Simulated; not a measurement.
LiNbO3: several calculations on one system

### Relaxation

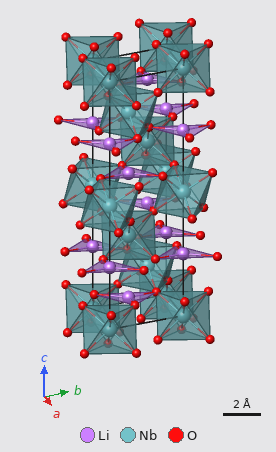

Crystalline LiNbO3 (set up in R-3c), before the relaxation. The picture is a polyhedral view of the conventional cell (3 times the calculation's cell), seen slightly off an axis. Lengths and directions refer to the drawn axes.

Case: volume × 1.03, shape and atoms relaxed.

Level of theory: DFT r2SCAN, scalar-relativistic, plane waves, PAW.

Input
```yaml
crystal:
  lattice:
    - [2.6181239999, 1.5115745961, 4.607807889]
    - [-2.6181239999, 1.5115745961, 4.607807889]
    - [0.0, -3.0231491922, 4.607807889]
  atoms:
    - { symbol: Li, position: [0.25, 0.25, 0.25] }
    - { symbol: Li, position: [0.75, 0.75, 0.75] }
    - { symbol: Nb, position: [0.0, 0.0, 0.0] }
    - { symbol: Nb, position: [0.5, 0.5, 0.5] }
    - { symbol: O, position: [0.1284375213, 0.3715624787, 0.75] }
    - { symbol: O, position: [0.75, 0.1284375213, 0.3715624787] }
    - { symbol: O, position: [0.3715624787, 0.75, 0.1284375213] }
    - { symbol: O, position: [0.25, 0.8715624787, 0.6284375213] }
    - { symbol: O, position: [0.8715624787, 0.6284375213, 0.25] }
    - { symbol: O, position: [0.6284375213, 0.25, 0.8715624787] }
basis:
  ecutwfc: 500
kpoints:
  mp_grid: { grid: [6, 6, 6] }
hamiltonian:
  xc: r2scan
scf:
  occupations: { method: gaussian, width: 0.02 }
output:
  forces: true
  stress: true
  eigenvalues: true
relax:
  adjacent_minimum: "off"
  f_tol: 0.01
  max_steps: 30
  cell: { stress_tol: 0.1, fix: [volume] }
```

Launched with:
```bash
dft run input.yaml --threads 2 --pin off --max-ram 5120MiB --backend cpu --events-out ev --progress --plain --runs-dir out
```

Q: What does the optimiser find from here?

A: The largest moves relative to the cell, 0.028 Å, are those of O5, O6, O7, O8, O9 and O10. O10 goes along [1 1 0]. Li and Nb stay in place. The drawn cell changes at constant volume: a = b 5.236 → 5.239 Å (+0.1 %), c 13.823 → 13.810 Å (−0.1 %). Near-neighbour distances that change, for instance: Li1–O10 1.982 → 2.011 Å, Nb3–O10 2.004 → 1.995 Å. The space group stays R-3c (No. 167). The energy falls by 1.9 meV per atom in 2 accepted moves (3 points after the start). Largest force component: 0.23 eV/Å at the start, 0.0047 eV/Å at the end. Pressure: −6.27 GPa at the start and −4.41 GPa at the end. The SCF was repeated once at an unchanged geometry on a basis and grid sized afresh for the cell, which shifted the energy by less than 0.05 meV per atom at most. The run took 44 s on 2 threads of Arm Neoverse V1 (shared host), peak memory 0.89 GiB.

### Relaxation

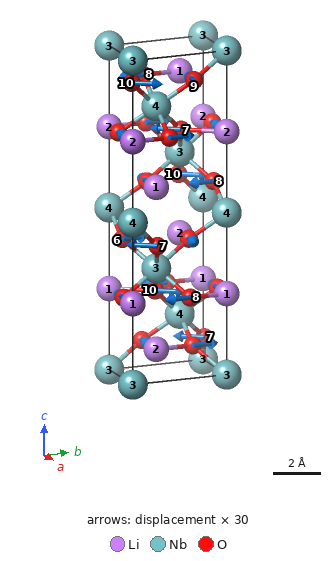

This is a relaxation of a crystal of LiNbO3 (set up in R-3c). The starting structure is drawn; blue arrows show the displacements (the part carried along by the change of the cell is left out), 30 times their true length.

The picture is a ball-and-stick view of the conventional cell (3 times the calculation's cell), seen slightly off an axis. Lengths and directions refer to the drawn axes.

Case: volume × 1.10, shape and atoms relaxed.

Method: DFT r2SCAN, scalar-relativistic, plane waves, PAW.

Input file:
```yaml
crystal:
  lattice:
    - [2.680359582, 1.5475063262, 4.6950922213]
    - [-2.680359582, 1.5475063262, 4.6950922213]
    - [0.0, -3.0950126524, 4.6950922213]
  atoms:
    - { symbol: Li, position: [0.25, 0.25, 0.25] }
    - { symbol: Li, position: [0.75, 0.75, 0.75] }
    - { symbol: Nb, position: [0.0, 0.0, 0.0] }
    - { symbol: Nb, position: [0.5, 0.5, 0.5] }
    - { symbol: O, position: [0.1397328027, 0.3602671973, 0.75] }
    - { symbol: O, position: [0.75, 0.1397328027, 0.3602671973] }
    - { symbol: O, position: [0.3602671973, 0.75, 0.1397328027] }
    - { symbol: O, position: [0.25, 0.8602671973, 0.6397328027] }
    - { symbol: O, position: [0.8602671973, 0.6397328027, 0.25] }
    - { symbol: O, position: [0.6397328027, 0.25, 0.8602671973] }
basis:
  ecutwfc: 500
kpoints:
  mp_grid: { grid: [6, 6, 6] }
hamiltonian:
  xc: r2scan
scf:
  occupations: { method: gaussian, width: 0.02 }
output:
  forces: true
  stress: true
  eigenvalues: true
  write_density: true
  write_potential: true
  elf: true
  volumetric_format: npy
relax:
  adjacent_minimum: "off"
  f_tol: 0.01
  max_steps: 30
  cell: { stress_tol: 0.1, fix: [volume] }
```

Run as
```bash
dft run input.yaml --threads 2 --pin off --max-ram 5120MiB --backend cpu --events-out ev --progress --plain --runs-dir out
```

Question: Which element moves most?

Answer: Oxygen: up to 0.048 Å, against 0.000 Å for niobium.

Question: What happened in the run?

Answer: After 3 accepted moves (4 points after the start) the energy has fallen by 3.6 meV per atom. Largest force component: 0.26 eV/Å at the start, 0.00064 eV/Å at the end. Pressure: −14.38 GPa at the start and −11.77 GPa at the end. At 1 point the geometry stayed and the basis and grid were re-selected for the new cell (energy shift of less than 0.05 meV per atom at most each time). The largest moves relative to the cell, 0.048 Å, are those of O5, O6, O7, O8, O9 and O10. O7 goes along [−1 −1 0]. Nb and Li stay in place. The drawn cell changes at constant volume: a = b 5.361 → 5.373 Å (+0.2 %), c 14.085 → 14.020 Å (−0.5 %). Near-neighbour distances that change, for instance: Li1–O10 2.089 → 2.142 Å, Nb3–O10 2.030 → 2.017 Å. Among the angles between lasting bonds that change: Nb3–O5–Nb4 146.1° → 148.7°. The space group stays R-3c (No. 167).

### A change

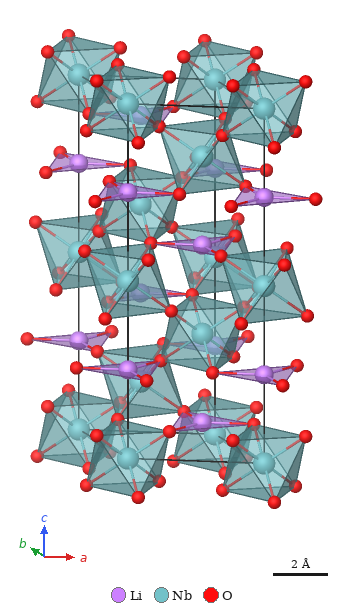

Reference structure: crystalline LiNbO₃ (set up in R-3c). The picture is a polyhedral view of the conventional cell (3 times the calculation's cell), seen slightly off an axis. Lengths and directions refer to the drawn axes.

Level of theory: DFT r2SCAN, scalar-relativistic, plane waves, PAW. Set-up: plane-wave cutoff 500 eV; k-point mesh 6 × 6 × 6; occupations gaussian; smearing width 0.02 eV; no spin polarisation.

The variant: The volume is changed by −12.0 %. The cell's shape and the atoms are relaxed at that volume.

The input:
```yaml
crystal:
  lattice:
    - [2.4872386686, 1.4360079149, 4.3619965028]
    - [-2.4872386686, 1.4360079149, 4.3619965028]
    - [0.0, -2.8720158297, 4.3619965028]
  atoms:
    - { symbol: Li, position: [0.25, 0.25, 0.25] }
    - { symbol: Li, position: [0.75, 0.75, 0.75] }
    - { symbol: Nb, position: [0.0, 0.0, 0.0] }
    - { symbol: Nb, position: [0.5, 0.5, 0.5] }
    - { symbol: O, position: [0.1140523394, 0.3859476606, 0.75] }
    - { symbol: O, position: [0.75, 0.1140523394, 0.3859476606] }
    - { symbol: O, position: [0.3859476606, 0.75, 0.1140523394] }
    - { symbol: O, position: [0.25, 0.8859476606, 0.6140523394] }
    - { symbol: O, position: [0.8859476606, 0.6140523394, 0.25] }
    - { symbol: O, position: [0.6140523394, 0.25, 0.8859476606] }
basis:
  ecutwfc: 500
kpoints:
  mp_grid: { grid: [6, 6, 6] }
hamiltonian:
  xc: r2scan
scf:
  occupations: { method: gaussian, width: 0.02 }
output:
  forces: true
  stress: true
  eigenvalues: true
  write_density: true
  write_potential: true
  elf: true
  volumetric_format: npy
relax:
  adjacent_minimum: "off"
  f_tol: 0.01
  max_steps: 30
  cell: { stress_tol: 0.1, fix: [volume] }
```

Launched with:
```bash
dft run input.yaml --threads 2 --pin off --max-ram 5120MiB --backend cpu --events-out ev --progress --plain --runs-dir out
```

> What is the effect?

Cell: a = b 5.185 → 4.982 Å (−3.9 %), c 13.688 → 13.044 Å (−4.7 %). Volume −12.0 %. The largest moves relative to the cell, 0.093 Å, are those of O5, O6, O7, O8, O9 and O10. O6 goes along −b. Nb and Li stay in place. Among the bonded contacts that change: Li–O 1.962 → 1.792 Å, Nb–O 1.985 → 1.934 Å. The space group stays R-3c (No. 167). Energy change: +97.0 meV per atom. Pressure: 0.0 GPa before, 27.4 GPa after.

Drawn alike, the variant:

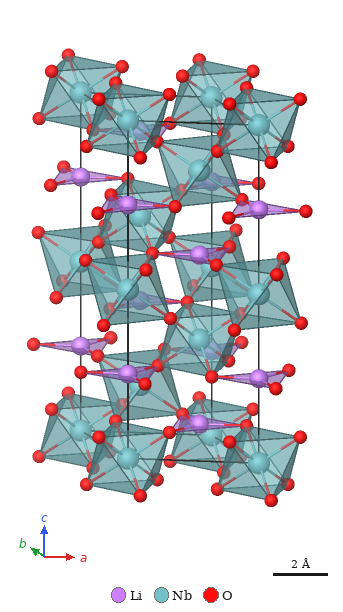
